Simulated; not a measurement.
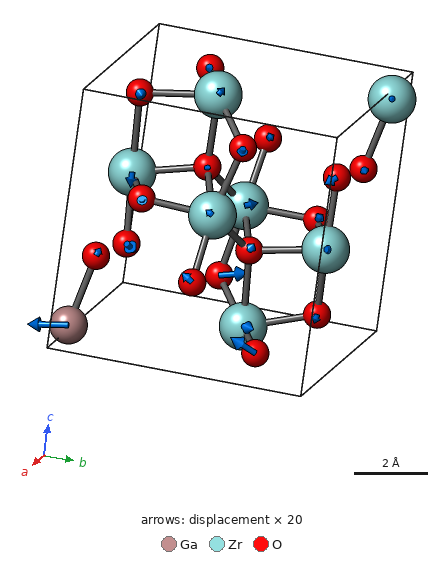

This is a relaxation of a defect cell of composition Zr7GaO16 (cell charge −1). The starting structure is drawn; blue arrows show the displacements, magnified 20 times.

A ball-and-stick model of the cell of the calculation, seen slightly off an axis.

All numbers below come from an electronic-structure code, DFT PBEsol, scalar-relativistic, plane waves, PAW. Set-up: plane-wave cutoff 420 eV; k-point mesh 2 × 2 × 2; occupations gaussian; smearing width 0.02 eV; mesh shifted by (0.5, 0.5, 0.5); no spin polarisation; atoms relaxed in a fixed cell; force threshold 0.03 eV/Å; at most 40 steps.

Describe the change and its energy.

Answer. The Ga atom moves most: 0.060 Å along [−2 −3 −1]. Largest moves by element: Ga 0.060 Å, O 0.045 Å, Zr 0.023 Å. The lattice vectors keep their values. Near-neighbour distances that change, for instance: Ga–O 2.227 → 2.330 Å, O–Zr 2.185 → 2.136 Å, Ga–O 2.095 → 2.132 Å, O–Zr 2.453 → 2.478 Å. Among the angles between lasting bonds that change: O–Ga–O 162.4° → 158.8°, O–Ga–O 110.6° → 113.5°, Ga–O–Zr 108.7° → 111.0°. Over 5 geometry steps the energy falls by 64.3 meV per cell of the calculation. Largest force component: 0.63 eV/Å at the start, 0.027 eV/Å at the end.

Limits of the set-up: the periodic images lie only 6.7 Å apart, so the values are limited by the cell's size; the cell is charged, on a uniform background, and energies carry no finite-size correction.

Time and hardware: the PBEsol relaxation behind this (24 atoms in its input) took 12 s of wall time on 8 threads of Intel Xeon Platinum 8581C (Emerald Rapids), with a peak memory of 1 GiB. Command: `dft run input.yaml --threads 8 --pin off --max-ram 16384MiB --backend cpu --events-out ev --progress --plain --runs-dir out`. The host was shared, so the time is rough. The program was a development build.
